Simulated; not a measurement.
## Single-point calculation of LiNbO2 (part 2 of 3)

The same run, continued: LiNbO2 (slab, 16 atoms in the cell); DFT PBEsol, scalar-relativistic, plane waves, PAW, no spin polarisation; cutoff 420 eV, 9×9×1 k-mesh, Gaussian smearing of 0.05 eV. The structure derives from an entry of the Crystallography Open Database. It belongs to a series of runs on one base structure; here: (0 0 1) slab cut from the bulk.

Geometry of the input (Å; fractional positions):
```
2.8922  0.0000  0.0000
-1.4461  2.5047  0.0000
0.0000  0.0000  34.5028
O  0.3333  0.6667  0.2174
Nb 0.6667  0.3333  0.2555
O  0.3333  0.6667  0.2937
Li 0.0000  0.0000  0.3308
O  0.6667  0.3333  0.3680
Nb 0.3333  0.6667  0.4061
O  0.6667  0.3333  0.4443
Li 0.0000  0.0000  0.4814
O  0.3333  0.6667  0.5186
Nb 0.6667  0.3333  0.5567
O  0.3333  0.6667  0.5949
Li 0.0000  0.0000  0.6320
O  0.6667  0.3333  0.6692
Nb 0.3333  0.6667  0.7073
O  0.6667  0.3333  0.7455
Li 0.0000  0.0000  0.7826
```

Output, continued:
```
SCF iter   1: F=—  HF=-23298.000841 eV  |F-HF|=—  |Δ(HF+E_count)|=         —  Δρ=1.88e-2  dr2=1.06e1  ethr=1.77e-3  p=0.132 e·Å  D=9.53e-2 V/Å  ΔV_dip=-3.29 eV  dr2_dipole=1.18e1  V_vac-E_F(+/−)=4.51/7.79 eV  ⟨swp⟩=8.8  Hψ=4434  notcnv=0  defer=3
efield: sawtooth ramp at fractional position 0.9800 (placed from the atoms, in the widest stretch of the axis that holds none; the zero of the levels goes with the place), width 0.0400; the density the first Hamiltonian is built on has a dipole p = 0.132 e·Å; the dipole correction subtracts the counter field D = 9.53e-2 V/Å, which shifts the + side's vacuum level by -3.29 eV against the − side's; the planar-averaged density in the ramp window peaks in size at 2.1e-4 e/Å³
preconditioner: auto → Resta (q_TF=auto, 2.387 Å⁻¹)  ε∞=4.2  [insulator: Δε(μ)=0.221 eV  Ē_g=11.212 eV  σ=0.050 eV  W_gap=1.00  n_scr=26 (ndim 8)  ℏωp=19.9 eV  f_vac=0.362  D(μ)=0.03/eV (n_scr^D=0)  ε∞_Penn≈4.2  vacuum switching on, ρ_ref=9.1e-3 e/Å³]
SCF iter   2: F=—  HF=-23400.640945 eV  |F-HF|=—  |Δ(HF+E_count)|=    1.03e2  Δρ=3.21e-1  dr2=1.78e4  ethr=1.77e-3  p=0.833 e·Å  D=6.03e-1 V/Å  ΔV_dip=-20.81 eV  dr2_dipole=2.35e4  V_vac-E_F(+/−)=-5.40/15.41 eV  ⟨swp⟩=14.0  Hψ=3387  notcnv=0  defer=99  recentre
preconditioner: auto → LDOS  [metal: Δε(μ)=0.010 eV  Ē_g=12.501 eV  σ=0.050 eV  W_gap=0.12  n_scr=26 (ndim 8)  ℏωp=20.2 eV  f_vac=0.363  D(μ)=6.31/eV (n_scr^D=22)  β→1.0]
SCF iter   3: F=—  HF=-23297.838870 eV  |F-HF|=—  |Δ(HF+E_count)|=    1.03e2  Δρ=1.18e-2  dr2=7.14e0  ethr=1.77e-3  p=0.134 e·Å  D=9.67e-2 V/Å  ΔV_dip=-3.34 eV  dr2_dipole=8.60e0  V_vac-E_F(+/−)=4.49/7.81 eV  ⟨swp⟩=4.8  Hψ=1661  notcnv=0  defer=94
SCF iter   4: F=—  HF=-23297.743959 eV  |F-HF|=—  |Δ(HF+E_count)|=   9.49e-2  Δρ=4.88e-3  dr2=2.96e-1  ethr=1.77e-3  p=0.132 e·Å  D=9.58e-2 V/Å  ΔV_dip=-3.30 eV  dr2_dipole=8.11e-2  V_vac-E_F(+/−)=4.62/7.92 eV  ⟨swp⟩=2.2  Hψ=1104  notcnv=0  defer=102
SCF iter   5: F=—  HF=-23297.718917 eV  |F-HF|=—  |Δ(HF+E_count)|=   2.50e-2  Δρ=3.08e-3  dr2=1.12e-1  ethr=2.64e-4  p=0.134 e·Å  D=9.67e-2 V/Å  ΔV_dip=-3.34 eV  dr2_dipole=1.01e-2  V_vac-E_F(+/−)=4.59/7.92 eV  ⟨swp⟩=2.6  Hψ=1288  notcnv=0  defer=110
SCF iter   6: F=—  HF=-23297.714514 eV  |F-HF|=—  |Δ(HF+E_count)|=   4.40e-3  Δρ=3.44e-3  dr2=1.23e-1  ethr=9.96e-5  p=0.132 e·Å  D=9.54e-2 V/Å  ΔV_dip=-3.29 eV  dr2_dipole=3.47e-2  V_vac-E_F(+/−)=4.65/7.94 eV  ⟨swp⟩=3.7  Hψ=1379  notcnv=0  defer=110
SCF iter   7: F=—  HF=-23297.700856 eV  |F-HF|=—  |Δ(HF+E_count)|=   1.37e-2  Δρ=1.78e-3  dr2=2.71e-2  ethr=9.96e-5  p=0.152 e·Å  D=1.10e-1 V/Å  ΔV_dip=-3.80 eV  dr2_dipole=3.66e-4  V_vac-E_F(+/−)=4.13/7.93 eV  ⟨swp⟩=3.8  Hψ=1454  notcnv=0  defer=112
SCF iter   8: F=—  HF=-23297.698317 eV  |F-HF|=—  |Δ(HF+E_count)|=   2.54e-3  Δρ=1.14e-3  dr2=9.10e-3  ethr=2.42e-5  p=0.152 e·Å  D=1.10e-1 V/Å  ΔV_dip=-3.81 eV  dr2_dipole=1.76e-3  V_vac-E_F(+/−)=4.12/7.93 eV  ⟨swp⟩=2.8  Hψ=1148  notcnv=0  defer=108
SCF iter   9: F=—  HF=-23297.740004 eV  |F-HF|=—  |Δ(HF+E_count)|=   4.17e-2  Δρ=6.42e-3  dr2=7.45e0  ethr=8.12e-6  p=0.167 e·Å  D=1.21e-1 V/Å  ΔV_dip=-4.17 eV  dr2_dipole=1.01e1  V_vac-E_F(+/−)=3.80/7.97 eV  ⟨swp⟩=2.2  Hψ=1121  notcnv=0  defer=110  recentre
SCF iter  10: F=—  HF=-23297.733815 eV  |F-HF|=—  |Δ(HF+E_count)|=   6.19e-3  Δρ=6.39e-3  dr2=7.40e0  ethr=8.12e-6  p=0.166 e·Å  D=1.20e-1 V/Å  ΔV_dip=-4.15 eV  dr2_dipole=1.00e1  V_vac-E_F(+/−)=3.82/7.97 eV  ⟨swp⟩=2.4  Hψ=997  notcnv=0  defer=103
SCF iter  11: F=—  HF=-23297.715585 eV  |F-HF|=—  |Δ(HF+E_count)|=   1.82e-2  Δρ=5.81e-3  dr2=5.92e0  ethr=8.12e-6  p=0.163 e·Å  D=1.18e-1 V/Å  ΔV_dip=-4.08 eV  dr2_dipole=8.06e0  V_vac-E_F(+/−)=3.89/7.97 eV  ⟨swp⟩=1.2  Hψ=757  notcnv=0  defer=102
SCF iter  12: F=—  HF=-23297.745831 eV  |F-HF|=—  |Δ(HF+E_count)|=   3.02e-2  Δρ=6.46e-3  dr2=7.51e0  ethr=8.12e-6  p=0.166 e·Å  D=1.20e-1 V/Å  ΔV_dip=-4.16 eV  dr2_dipole=1.02e1  V_vac-E_F(+/−)=3.81/7.96 eV  ⟨swp⟩=1.2  Hψ=779  notcnv=0  defer=102
SCF iter  13: F=—  HF=-23297.746545 eV  |F-HF|=—  |Δ(HF+E_count)|=   7.15e-4  Δρ=6.45e-3  dr2=7.47e0  ethr=8.12e-6  p=0.168 e·Å  D=1.21e-1 V/Å  ΔV_dip=-4.18 eV  dr2_dipole=1.02e1  V_vac-E_F(+/−)=3.78/7.96 eV  ⟨swp⟩=1.2  Hψ=780  notcnv=0  defer=102
SCF iter  14: F=—  HF=-23297.737260 eV  |F-HF|=—  |Δ(HF+E_count)|=   9.29e-3  Δρ=6.41e-3  dr2=7.36e0  ethr=8.12e-6  p=0.168 e·Å  D=1.22e-1 V/Å  ΔV_dip=-4.21 eV  dr2_dipole=1.01e1  V_vac-E_F(+/−)=3.76/7.97 eV  ⟨swp⟩=1.6  Hψ=794  notcnv=0  defer=102
SCF iter  15: F=—  HF=-23297.713075 eV  |F-HF|=—  |Δ(HF+E_count)|=   2.42e-2  Δρ=5.56e-3  dr2=5.25e0  ethr=8.12e-6  p=0.162 e·Å  D=1.17e-1 V/Å  ΔV_dip=-4.05 eV  dr2_dipole=7.17e0  V_vac-E_F(+/−)=3.92/7.97 eV  ⟨swp⟩=1.6  Hψ=829  notcnv=0  defer=101
SCF iter  16: F=—  HF=-23297.734919 eV  |F-HF|=—  |Δ(HF+E_count)|=   2.18e-2  Δρ=6.41e-3  dr2=7.39e0  ethr=8.12e-6  p=0.166 e·Å  D=1.20e-1 V/Å  ΔV_dip=-4.15 eV  dr2_dipole=9.99e0  V_vac-E_F(+/−)=3.81/7.96 eV  ⟨swp⟩=1.3  Hψ=1000  notcnv=0  defer=101
SCF iter  17: F=—  HF=-23297.759521 eV  |F-HF|=—  |Δ(HF+E_count)|=   2.46e-2  Δρ=6.79e-3  dr2=8.41e0  ethr=8.12e-6  p=0.172 e·Å  D=1.24e-1 V/Å  ΔV_dip=-4.29 eV  dr2_dipole=1.13e1  V_vac-E_F(+/−)=3.69/7.97 eV  ⟨swp⟩=1.8  Hψ=839  notcnv=0  defer=101
SCF iter  18: F=—  HF=-23297.730509 eV  |F-HF|=—  |Δ(HF+E_count)|=   2.90e-2  Δρ=6.47e-3  dr2=7.29e0  ethr=8.12e-6  p=0.167 e·Å  D=1.21e-1 V/Å  ΔV_dip=-4.16 eV  dr2_dipole=9.94e0  V_vac-E_F(+/−)=3.82/7.98 eV  ⟨swp⟩=2.0  Hψ=794  notcnv=0  defer=101
SCF iter  19: F=—  HF=-23297.701549 eV  |F-HF|=—  |Δ(HF+E_count)|=   2.90e-2  Δρ=3.01e-3  dr2=7.35e-1  ethr=8.12e-6  p=0.161 e·Å  D=1.16e-1 V/Å  ΔV_dip=-4.01 eV  dr2_dipole=1.02e0  V_vac-E_F(+/−)=3.96/7.97 eV  ⟨swp⟩=2.1  Hψ=1068  notcnv=0  defer=101
SCF iter  20: F=—  HF=-23297.700101 eV  |F-HF|=—  |Δ(HF+E_count)|=   1.45e-3  Δρ=1.71e-3  dr2=2.95e-2  ethr=8.12e-6  p=0.151 e·Å  D=1.10e-1 V/Å  ΔV_dip=-3.78 eV  dr2_dipole=1.36e-2  V_vac-E_F(+/−)=4.15/7.93 eV  ⟨swp⟩=2.0  Hψ=1092  notcnv=0  defer=100
SCF iter  21: F=—  HF=-23297.725408 eV  |F-HF|=—  |Δ(HF+E_count)|=   2.53e-2  Δρ=3.34e-3  dr2=2.19e0  ethr=8.12e-6  p=0.131 e·Å  D=9.45e-2 V/Å  ΔV_dip=-3.26 eV  dr2_dipole=2.97e0  V_vac-E_F(+/−)=4.55/7.82 eV  ⟨swp⟩=3.5  Hψ=1241  notcnv=0  defer=103  recentre
SCF iter  22: F=—  HF=-23297.701106 eV  |F-HF|=—  |Δ(HF+E_count)|=   2.43e-2  Δρ=1.01e-3  dr2=2.27e-2  ethr=8.12e-6  p=0.145 e·Å  D=1.05e-1 V/Å  ΔV_dip=-3.63 eV  dr2_dipole=1.95e-2  V_vac-E_F(+/−)=4.29/7.92 eV  ⟨swp⟩=2.5  Hψ=1241  notcnv=0  defer=102
SCF iter  23: F=—  HF=-23297.702253 eV  |F-HF|=—  |Δ(HF+E_count)|=   1.15e-3  Δρ=4.99e-4  dr2=2.10e-2  ethr=8.12e-6  p=0.142 e·Å  D=1.03e-1 V/Å  ΔV_dip=-3.55 eV  dr2_dipole=2.65e-2  V_vac-E_F(+/−)=4.36/7.91 eV  ⟨swp⟩=2.2  Hψ=1018  notcnv=0  defer=101
SCF iter  24: F=—  HF=-23297.701579 eV  |F-HF|=—  |Δ(HF+E_count)|=   6.73e-4  Δρ=4.05e-4  dr2=1.85e-2  ethr=8.12e-6  p=0.144 e·Å  D=1.04e-1 V/Å  ΔV_dip=-3.60 eV  dr2_dipole=2.44e-2  V_vac-E_F(+/−)=4.30/7.90 eV  ⟨swp⟩=1.3  Hψ=785  notcnv=0  defer=101
SCF iter  25: F=—  HF=-23297.701165 eV  |F-HF|=—  |Δ(HF+E_count)|=   4.14e-4  Δρ=3.64e-4  dr2=1.76e-2  ethr=8.12e-6  p=0.146 e·Å  D=1.06e-1 V/Å  ΔV_dip=-3.65 eV  dr2_dipole=2.30e-2  V_vac-E_F(+/−)=4.25/7.90 eV  ⟨swp⟩=1.6  Hψ=887  notcnv=0  defer=101
SCF iter  26: F=—  HF=-23297.700512 eV  |F-HF|=—  |Δ(HF+E_count)|=   6.53e-4  Δρ=3.19e-4  dr2=1.63e-2  ethr=8.12e-6  p=0.147 e·Å  D=1.07e-1 V/Å  ΔV_dip=-3.68 eV  dr2_dipole=2.20e-2  V_vac-E_F(+/−)=4.21/7.89 eV  ⟨swp⟩=1.6  Hψ=818  notcnv=0  defer=101
SCF iter  27: F=—  HF=-23297.700114 eV  |F-HF|=—  |Δ(HF+E_count)|=   3.99e-4  Δρ=3.15e-4  dr2=1.58e-2  ethr=8.12e-6  p=0.148 e·Å  D=1.07e-1 V/Å  ΔV_dip=-3.70 eV  dr2_dipole=2.19e-2  V_vac-E_F(+/−)=4.19/7.89 eV  ⟨swp⟩=1.8  Hψ=1014  notcnv=0  defer=96
SCF iter  28: F=—  HF=-23297.699866 eV  |F-HF|=—  |Δ(HF+E_count)|=   2.48e-4  Δρ=3.01e-4  dr2=1.50e-2  ethr=8.12e-6  p=0.149 e·Å  D=1.08e-1 V/Å  ΔV_dip=-3.72 eV  dr2_dipole=2.11e-2  V_vac-E_F(+/−)=4.17/7.89 eV  ⟨swp⟩=1.5  Hψ=868  notcnv=0  defer=96
SCF iter  29: F=—  HF=-23297.701467 eV  |F-HF|=—  |Δ(HF+E_count)|=   1.60e-3  Δρ=2.47e-3  dr2=1.16e0  ethr=8.12e-6  p=0.160 e·Å  D=1.16e-1 V/Å  ΔV_dip=-4.00 eV  dr2_dipole=1.56e0  V_vac-E_F(+/−)=3.91/7.91 eV  ⟨swp⟩=2.2  Hψ=1013  notcnv=0  defer=97  recentre
SCF iter  30: F=—  HF=-23297.699850 eV  |F-HF|=—  |Δ(HF+E_count)|=   1.62e-3  Δρ=2.96e-4  dr2=1.49e-2  ethr=8.12e-6  p=0.149 e·Å  D=1.08e-1 V/Å  ΔV_dip=-3.73 eV  dr2_dipole=2.01e-2  V_vac-E_F(+/−)=4.16/7.89 eV  ⟨swp⟩=2.1  Hψ=1062  notcnv=0  defer=94
SCF iter  31: F=—  HF=-23297.699849 eV  |F-HF|=—  |Δ(HF+E_count)|=   9.43e-7  Δρ=2.92e-4  dr2=1.49e-2  ethr=8.12e-6  p=0.149 e·Å  D=1.08e-1 V/Å  ΔV_dip=-3.73 eV  dr2_dipole=2.01e-2  V_vac-E_F(+/−)=4.16/7.89 eV  ⟨swp⟩=1.3  Hψ=776  notcnv=0  defer=94
SCF iter  32: F=—  HF=-23297.699905 eV  |F-HF|=—  |Δ(HF+E_count)|=   5.63e-5  Δρ=2.91e-4  dr2=1.47e-2  ethr=8.93e-7  p=0.150 e·Å  D=1.09e-1 V/Å  ΔV_dip=-3.74 eV  dr2_dipole=1.99e-2  V_vac-E_F(+/−)=4.15/7.89 eV  ⟨swp⟩=12.7  Hψ=4221  notcnv=0
Mixer restart at iter 32: flushing history
iteration 32: the SCF's residuals had fallen too slowly under its mixing. It goes on by minimising its free energy, and can end on another state than longer mixing would; under `scf.algorithm: density_mixing` no SCF does so, but by `scf.convergence.dm_fallback`
SCF iter  33: F=—  HF=-23297.698702 eV  |F-HF|=—  |Δ(HF+E_count)|=   1.20e-3  Δρ=1.03e-3  dr2=1.04e-2  ethr=8.93e-7  p=0.158 e·Å  D=1.14e-1 V/Å  ΔV_dip=-3.94 eV  dr2_dipole=9.70e-3  V_vac-E_F(+/−)=3.96/7.90 eV  ⟨swp⟩=10.4  Hψ=5947  notcnv=0
SCF iter  34: F=—  HF=-23297.697957 eV  |F-HF|=—  |Δ(HF+E_count)|=   7.45e-4  Δρ=1.52e-4  dr2=5.16e-4  ethr=8.93e-7  p=0.157 e·Å  D=1.14e-1 V/Å  ΔV_dip=-3.92 eV  dr2_dipole=6.42e-4  V_vac-E_F(+/−)=3.97/7.89 eV  ⟨swp⟩=6.6  Hψ=3812  notcnv=0
SCF iter  35: F=—  HF=-23297.697938 eV  |F-HF|=—  |Δ(HF+E_count)|=   1.92e-5  Δρ=3.85e-5  dr2=9.43e-5  ethr=4.61e-7  p=0.157 e·Å  D=1.14e-1 V/Å  ΔV_dip=-3.93 eV  dr2_dipole=1.27e-4  V_vac-E_F(+/−)=3.97/7.90 eV  ⟨swp⟩=5.2  Hψ=2436  notcnv=0
SCF iter  36: F=—  HF=-23297.697936 eV  |F-HF|=—  |Δ(HF+E_count)|=   1.39e-6  Δρ=1.03e-5  dr2=5.16e-7  ethr=8.42e-8  p=0.157 e·Å  D=1.14e-1 V/Å  ΔV_dip=-3.93 eV  dr2_dipole=1.12e-9  V_vac-E_F(+/−)=3.97/7.89 eV  ⟨swp⟩=2.1  Hψ=2143  notcnv=0
SCF iter  37: F=-23297.697936 eV  HF=-23297.697936 eV  |F-HF|=2.12e-9  |Δ(HF+E_count)|=   7.26e-8  Δρ=7.47e-7  dr2=2.41e-9  ethr=8.93e-11  p=0.157 e·Å  D=1.14e-1 V/Å  ΔV_dip=-3.93 eV  dr2_dipole=2.05e-11  V_vac-E_F(+/−)=3.97/7.89 eV  ⟨swp⟩=4.5  Hψ=3264  notcnv=0
SCF iter  38: F=-23297.697936 eV  HF=-23297.697936 eV  |F-HF|=2.31e-9  |Δ(HF+E_count)|=  3.64e-12  Δρ=7.50e-7  dr2=2.43e-9  ethr=2.15e-12  p=0.157 e·Å  D=1.14e-1 V/Å  ΔV_dip=-3.93 eV  dr2_dipole=2.03e-11  V_vac-E_F(+/−)=3.97/7.89 eV  ⟨swp⟩=2.0  Hψ=3487  notcnv=0
SCF 1 converged in 38 iterations: F = -23297.697936 eV  dr2 = 2.43e-9
  greatest PAW one-centre occupation: 1.000 electrons in one spin orbital (limit 2), on the Li atom at site 3 (counted from 0), in its partial waves of l = 0
```

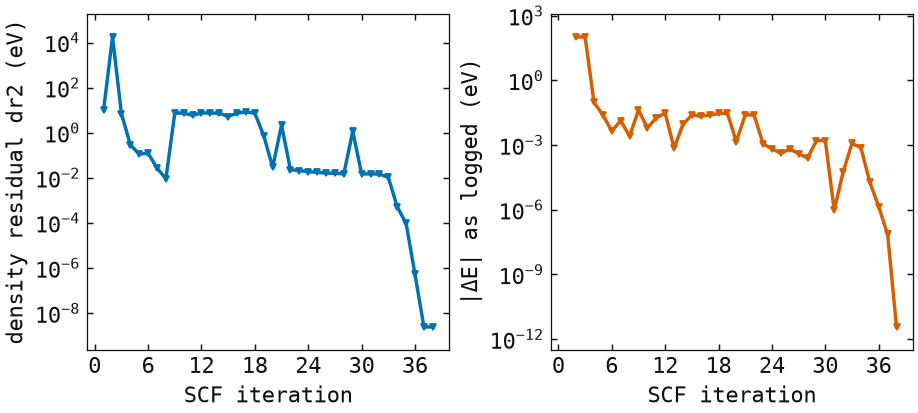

*Convergence of the self-consistent field: density residual dr2 and size of the energy change against the SCF iteration.*

The residual falls unevenly and jumps up by a factor of two or more 4 times on the way down.

```
SCF converged after 38 iterations
Free energy (F): -23297.697936 eV
Harris-Foulkes:  -23297.697936 eV  (|F-HF|=2.31e-9)
Internal energy: -23297.691765 eV  (E = F + TS)
E sigma→0 (E₀):  -23297.694851 eV
Entropy (-TS):   -0.006171 eV (-0.386 meV/atom)
Fermi energy:    6.219275 eV
Dipole field:    D = 0.113787 V/Å  (p = 0.157168 e·Å, saw-weighted, corrected)
Work function:   Φ+ = 3.9683 eV   Φ− = 7.8944 eV
Levels:          The Fermi level and band energies are counted from a zero that moves with the ramp; work functions are not
--- Per-component energies (eV) ---
  E_band       = -1509.453323
  E_kinetic    = 3079.597701
  E_local      = -153156.368399  (includes V_loc(G=0)·N_el)
  E_nonlocal   = 731.153905
  E_hartree    = 75129.066561
  E_xc         = -1331.053191
  E_vxc        = -1663.670864  (∫ρ·V_xc dr)
  E_paw        = -13365.034142  (= ΣΔE_a)
  E_vpaw       = -762.967721  (= ΣTr[D̂ρ^β])
  E_aug_tail   = 0.019699  (compensation charges beyond the density's cutoff)
  E_efield     = 0.008942  (sawtooth field / dipole correction)
  E_vefield    = 4.640839  (∫n·V_field dr)
  E_ewald      = 65613.880020
  E_core_change = 1.037139  (= ΣΔE_core)
  E_smearing   = -0.006171  (= −TS)
  E_closure    = 0.000000  (closes the sum)
  Σ components = -23297.697936   (vs F -23297.697936, Δ=0.00e0)
```

The PBEsol single point behind this (16 atoms in its input) needed 71 s (wall time) on 2 threads of Intel Xeon Platinum 8488C (Sapphire Rapids), with a peak memory of 0.96 GiB. Launch command: `dft run input.yaml --threads 2 --pin off --max-ram 5120MiB --backend cpu --events-out ev --progress --plain --runs-dir out`. The host was shared, so the time is rough. The program was a development build.
